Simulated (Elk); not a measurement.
## Single-point calculation, with input and output: ZrO$_{2}$

System: ZrO$_{2}$ (P4₂/nmc, 6 atoms in the cell).
Method: DFT, TB-mBJ exchange potential with LDA correlation, all-electron APW+lo, Dirac cores, scalar-relativistic bands; ground state, no spin polarisation (Elk 11.2.3 (patched build)).

The structure derives from an entry of the Crystallography Open Database. It belongs to a series of runs on one base structure; here: TB-mBJ in place of LDA.

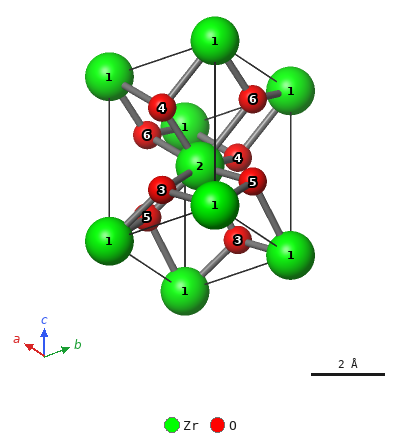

**Figure 1.** The input geometry (ball-and-stick view of the cell of the calculation, seen at an oblique angle; atoms are numbered from 1 in the order of the input). Near neighbours in the crystal (not all of them lie inside the picture): Zr has 8 O at 2.08 to 2.37 Å; O has 4 Zr at 2.08 to 2.37 Å.

**Results in brief**

| quantity | value |
| --- | --- |
| outcome | converged |
| space group (tolerance 0.01 Å) | P4₂/nmc (137) |
| energy without exchange and correlation | −7235.954403 hartree |
| Fermi energy | 0.358134 hartree |
| gap on the k-point mesh | 5.03 eV |
| hardware | 2 threads of Intel Xeon @ 2.90GHz (Ice Lake), 32 GiB of memory available, shared host |
| wall time | 1.9 min (CPU time 3.6 min) |
| peak memory | 0.18 GiB |

**The input (elk.in)**
```
tasks
  0

xctype
  100 208 12

rgkmax
  7.5

gmaxvr
  14.0

lmaxapw
  9

lmaxo
  7

lmaxi
  2

nrmtscf
  1.5

lradstp
  4

nempty
  5

epspot
  0.6

epsengy
  1e-07

maxscl
  120

swidth
  0.001

mixtype
  1

beta0
  0.15

sppath
  './'

avec
  6.79564411677 0.00000000000 0.00000000000
  0.00000000000 6.79564411677 0.00000000000
  0.00000000000 0.00000000000 9.78311214719

atoms
  2
  'Zr.in'
  2
  0.000000000000 0.000000000000 0.000000000000   0.000 0.000 0.000
  0.500000000000 0.500000000000 0.500000000000   0.000 0.000 0.000
  'O.in'
  4
  0.000000000000 0.500000000000 0.203000000000   0.000 0.000 0.000
  0.000000000000 0.500000000000 0.703000000000   0.000 0.000 0.000
  0.500000000000 0.000000000000 0.297000000000   0.000 0.000 0.000
  0.500000000000 0.000000000000 0.797000000000   0.000 0.000 0.000

ngridk
  6 6 4
```

Command:
```bash
OMP_NUM_THREADS=2 elk
```

**Standard output**
```
┌─────────────────────────────────┐
│ Elk code version 11.2.3 started │
└─────────────────────────────────┘

Info(readinput): the functional depends on the density's gradient
 twice the muffin-tin radial points are taken where nrmtscf is not given

┌──────────────────┐
│ Current task : 0 │
└──────────────────┘

Info(findsymcrys): atomic basis shift (lattice) :
  0.2500000000      0.2500000000      0.2500000000
See GEOMETRY.OUT for new atomic positions

┌──────────────────┐
│ Elk code stopped │
└──────────────────┘
```

**INFO.OUT (set-up, first and last loops)**
```
┌─────────────────────────┐
│ Elk code version 11.2.3 │
└─────────────────────────┘

All units are atomic (Hartree, Bohr, etc.)

┌─────────────────────────────────────────────────┐
│ Ground-state run starting from atomic densities │
└─────────────────────────────────────────────────┘

Lattice vectors :
   6.795644117       0.000000000       0.000000000
   0.000000000       6.795644117       0.000000000
   0.000000000       0.000000000       9.783112147

Reciprocal lattice vectors :
  0.9245901050       0.000000000       0.000000000
   0.000000000      0.9245901050       0.000000000
   0.000000000       0.000000000      0.6422481121

Unit cell volume      :    451.7917396
Brillouin zone volume :   0.5490366284

Muffin-tin inner radius fraction :   0.1000000000E-01

Nuclei treated as point charges

Species : 1 (Zr)
 parameters loaded from : Zr.in
 name : zirconium
 nuclear charge    :   -40.00000000
 electronic charge :    40.00000000
 atomic mass :    166291.1793
 muffin-tin radius :    2.130000000
 number of radial points in muffin-tin :    897
 inner part over the whole radius :   0.9970632346E-02
 number on inner part of muffin-tin    :    641
 approximate nuclear radius :   0.8202877663E-04
 number of mesh points to nuclear radius :    332
 atomic positions (lattice), magnetic fields (Cartesian) :
  1 :   0.25000000  0.25000000  0.25000000    0.00000000  0.00000000  0.00000000
  2 :  -0.25000000 -0.25000000 -0.25000000    0.00000000  0.00000000  0.00000000

Species : 2 (O)
 parameters loaded from : O.in
 name : oxygen
 nuclear charge    :   -8.000000000
 electronic charge :    8.000000000
 atomic mass :    29165.12205
 muffin-tin radius :    1.470000000
 number of radial points in muffin-tin :    449
 inner part over the whole radius :   0.9346498048E-02
 number on inner part of muffin-tin    :    309
 approximate nuclear radius :   0.5115538663E-04
 number of mesh points to nuclear radius :    141
 atomic positions (lattice), magnetic fields (Cartesian) :
  1 :   0.25000000 -0.25000000  0.45300000    0.00000000  0.00000000  0.00000000
  2 :   0.25000000 -0.25000000 -0.04700000    0.00000000  0.00000000  0.00000000
  3 :  -0.25000000  0.25000000 -0.45300000    0.00000000  0.00000000  0.00000000
  4 :  -0.25000000  0.25000000  0.04700000    0.00000000  0.00000000  0.00000000

Total number of atoms per unit cell :    6
Total muffin-tin volume :    134.1807146
 ratio of muffin-tin to unit cell volume :   0.2969968303

Spin treatment :
 spin-unpolarised

Number of Bravais lattice symmetries :   16
Number of crystal symmetries         :   16
Crystal has inversion symmetry
Real symmetric eigensolver will be used

k-point grid :      6     6     4
k-point offset :    0.000000000       0.000000000       0.000000000
k-point set is reduced with full crystal symmetry group
Total number of k-points :       30

Muffin-tin radius times maximum |G+k| :    7.500000000
 using average radius
Maximum |G+k| for APW functions       :    4.437869822
Maximum (1/2)|G+k|²                   :    9.847344281
Maximum |G| for potential and density :    14.00000000
Constant for pseudocharge density :    7
 order of it for each species :   14  14
 order of it for pair densities of each species (exact exchange by exxq0 0: 15) :   14   8
Radial integration step length :    4

G-vector grid sizes :     32    32    45
Number of G-vectors :    20919

Maximum angular momentum used for
 APW functions            :    9
 outer part of muffin-tin :    7
 inner part of muffin-tin :    2

Total nuclear charge    :   -112.0000000
Total core charge       :    64.00000000
Total valence charge    :    48.00000000
Total excess charge     :    0.000000000
Total electronic charge :    112.0000000

Effective Wigner radius, rₛ :   0.9875154175

Number of empty states         :     30
Total number of valence states :     55
Total number of core states    :     64

Third-order local-orbitals added for an l without core states : T
Total number of local-orbitals :     58

Using Libxc version 7.0.0
Exchange-correlation functional :    100   208    12
 mgga_x_tb09; lda_c_pw
 gradient requirement :    6
 meta-GGA
 potential-only functional

Smearing type :    3
 Fermi-Dirac
Smearing width :   0.1000000000E-02
Effective electronic temperature (K) :    315.7750248

Mixing type :    1
 Adaptive linear mixing

Kohn-Sham potential initialised from atomic data

┌──────────────────────────────┐
│ Self-consistent loop started │
└──────────────────────────────┘

┌─────────────────┐
│ Loop number : 1 │
└─────────────────┘

Energies :
 Fermi                       :    -0.67176805736950
 sum of occupied eigenvalues :     -4725.3933441426
 electron kinetic            :      7907.9231404504
 core electron kinetic       :      7652.8258402262
 Coulomb                     :     -15262.227988605
 Coulomb potential           :     -11932.157823399
 nuclear-nuclear             :     -937.82864694274
 electron-nuclear            :     -16733.058804081
 Hartree                     :      2408.6594624184
 Madelung                    :     -9296.1490769057
 xc potential                :     -701.15866119411
 exchange                    :      0.0000000000000
 correlation                 :      0.0000000000000
 electron entropic           :    -0.23331149843637E-11
 total energy                :     -7354.3048481548

Charges :
 core                        :    64.00000000
 valence                     :    48.00000000
 interstitial                :    5.402429968
 muffin-tins (core leakage)
  species : 1 (Zr)
   atom 1                    :    36.09813396     (  0.1154845024E-04)
   atom 2                    :    36.09813396     (  0.1154845024E-04)
  species : 2 (O)
   atom 1                    :    8.600325529     ( -0.6596281588E-06)
   atom 2                    :    8.600325529     ( -0.6596281588E-06)
   atom 3                    :    8.600325529     ( -0.6596281588E-06)
   atom 4                    :    8.600325529     ( -0.6596281588E-06)
 total in muffin-tins        :    106.5975700
 total calculated charge     :    111.9996307
 total charge                :    112.0000000
 error                       :   0.3693444118E-03

Tran-Blaha '09 constant c :    1.649724617

[... loops left out ...]

┌──────────────────┐
│ Loop number : 30 │
└──────────────────┘

Energies :
 Fermi                       :     0.35813359075317
 sum of occupied eigenvalues :     -4416.3593801559
 electron kinetic            :      7755.8150229209
 core electron kinetic       :      7558.1156079139
 Coulomb                     :     -14991.769425968
 Coulomb potential           :     -11815.265062119
 nuclear-nuclear             :     -937.82864694274
 electron-nuclear            :     -16308.963166391
 Hartree                     :      2255.0223873661
 Madelung                    :     -9084.1368949082
 xc potential                :     -356.90934095752
 exchange                    :      0.0000000000000
 correlation                 :      0.0000000000000
 electron entropic           :    -0.22954840689167E-11
 total energy                :     -7235.9544030470

Charges :
 core                        :    64.00000000
 valence                     :    48.00000000
 interstitial                :    11.03850985
 muffin-tins (core leakage)
  species : 1 (Zr)
   atom 1                    :    36.61790654     (  0.7181460893E-04)
   atom 2                    :    36.61790654     (  0.7181460893E-04)
  species : 2 (O)
   atom 1                    :    6.931419268     ( -0.4410411107E-06)
   atom 2                    :    6.931419268     ( -0.4410411107E-06)
   atom 3                    :    6.931419268     ( -0.4410411107E-06)
   atom 4                    :    6.931419268     ( -0.4410411107E-06)
 total in muffin-tins        :    100.9614902
 total calculated charge     :    111.9994030
 total charge                :    112.0000000
 error                       :   0.5970086823E-03

Tran-Blaha '09 constant c :    1.406200896

┌──────────────────────────────┐
│ Self-consistent loop stopped │
└──────────────────────────────┘

Wrote STATE.OUT
```

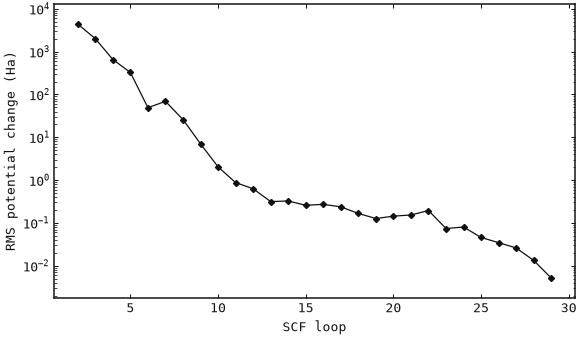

**Figure 2.** Convergence of the self-consistent field: RMS potential change against the SCF loop. The residual falls almost steadily, with no more than small rises.
